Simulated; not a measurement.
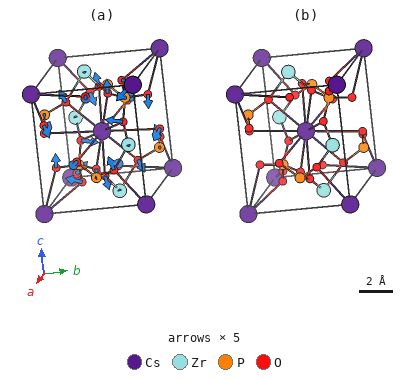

The structure of crystalline CsZr₂P₃O₁₂ (set up in R-3c) before (left) and after (right) a relaxation, at one scale. The blue arrows give the displacements, 5 times their true length.

Style: ball-and-stick. Shown: the reduced cell, slightly off an axis. Lengths and directions refer to the drawn axes.

These are results of DFT, PBE, plane-wave PAW, default files, scalar-relativistic, not measurements.

Input file:
```yaml
crystal:
  lattice:
    - [4.2879, 2.4756202193, 8.3020333333]
    - [-4.2879, 2.4756202193, 8.3020333333]
    - [0.0, -4.9512404385, 8.3020333333]
  atoms:
    - { symbol: Cs, position: [0.0, 0.0, 0.0] }
    - { symbol: Cs, position: [0.5, 0.5, 0.5] }
    - { symbol: Zr, position: [0.1546, 0.1546, 0.1546] }
    - { symbol: Zr, position: [0.3454, 0.3454, 0.3454] }
    - { symbol: Zr, position: [0.8454, 0.8454, 0.8454] }
    - { symbol: Zr, position: [0.6546, 0.6546, 0.6546] }
    - { symbol: P, position: [0.965, 0.535, 0.25] }
    - { symbol: P, position: [0.25, 0.965, 0.535] }
    - { symbol: P, position: [0.535, 0.25, 0.965] }
    - { symbol: P, position: [0.035, 0.465, 0.75] }
    - { symbol: P, position: [0.75, 0.035, 0.465] }
    - { symbol: P, position: [0.465, 0.75, 0.035] }
    - { symbol: O, position: [0.3663, 0.2443, 0.9873] }
    - { symbol: O, position: [0.9873, 0.3663, 0.2443] }
    - { symbol: O, position: [0.2443, 0.9873, 0.3663] }
    - { symbol: O, position: [0.5127, 0.2557, 0.1337] }
    - { symbol: O, position: [0.2557, 0.1337, 0.5127] }
    - { symbol: O, position: [0.1337, 0.5127, 0.2557] }
    - { symbol: O, position: [0.6337, 0.7557, 0.0127] }
    - { symbol: O, position: [0.0127, 0.6337, 0.7557] }
    - { symbol: O, position: [0.7557, 0.0127, 0.6337] }
    - { symbol: O, position: [0.4873, 0.7443, 0.8663] }
    - { symbol: O, position: [0.7443, 0.8663, 0.4873] }
    - { symbol: O, position: [0.8663, 0.4873, 0.7443] }
    - { symbol: O, position: [0.5692, 0.4242, 0.7962] }
    - { symbol: O, position: [0.7962, 0.5692, 0.4242] }
    - { symbol: O, position: [0.4242, 0.7962, 0.5692] }
    - { symbol: O, position: [0.7038, 0.0758, 0.9308] }
    - { symbol: O, position: [0.0758, 0.9308, 0.7038] }
    - { symbol: O, position: [0.9308, 0.7038, 0.0758] }
    - { symbol: O, position: [0.4308, 0.5758, 0.2038] }
    - { symbol: O, position: [0.2038, 0.4308, 0.5758] }
    - { symbol: O, position: [0.5758, 0.2038, 0.4308] }
    - { symbol: O, position: [0.2962, 0.9242, 0.0692] }
    - { symbol: O, position: [0.9242, 0.0692, 0.2962] }
    - { symbol: O, position: [0.0692, 0.2962, 0.9242] }
kpoints:
  mp_grid: { grid: [3, 3, 3] }
scf:
  occupations: { method: fermi_dirac, width: 0.02 }
hamiltonian:
  xc: pbe
  pseudopotentials: { kind: paw }
output:
  forces: true
  stress: true
  populations: true
  efg:
    quadrupole_moments_barn: { Cs: -0.00343, Zr: -0.176, O: -0.02558 }
    contact_densities: true
relax:
  f_tol: 0.02
  max_steps: 60
```

Run as
```bash
dft run input.yaml --threads 1 --pin off --max-ram 3072MiB --backend cpu --events-out ev --progress --plain --runs-dir out
```

**What changed between the two?**

Over 5 accepted moves (6 points after the start) the energy falls by 39.5 meV per atom. The largest force component goes from 2.7 to 0.0094 eV/Å. The line search rejected the trial step at point 5 of the run, counted from 0. The largest moves, 0.23 Å, are those of 12 atoms (O13, O14, O15, O16 and others). O21 goes roughly along [−1 2 −1]. Largest moves by element: O 0.23 Å, Zr 0.03 Å, P 0.02 Å. Cs stays in place. The cell doesn't change. Some distances before and after: Cs1–O28 2.892 → 3.067 Å, Zr3–O34 2.163 → 2.059 Å, Zr3–O13 1.998 → 2.078 Å, Cs1–O16 3.512 → 3.448 Å. Among the angles between lasting bonds that change: Zr6–O26–P7 150.5° → 162.6°, Cs2–O26–P7 111.2° → 103.1°, O31–Zr4–O32 80.2° → 87.8°. The space group stays R-3c (No. 167). The run took 4 min on 1 thread of Arm Neoverse V2 (shared host), peak memory 1.2 GiB.
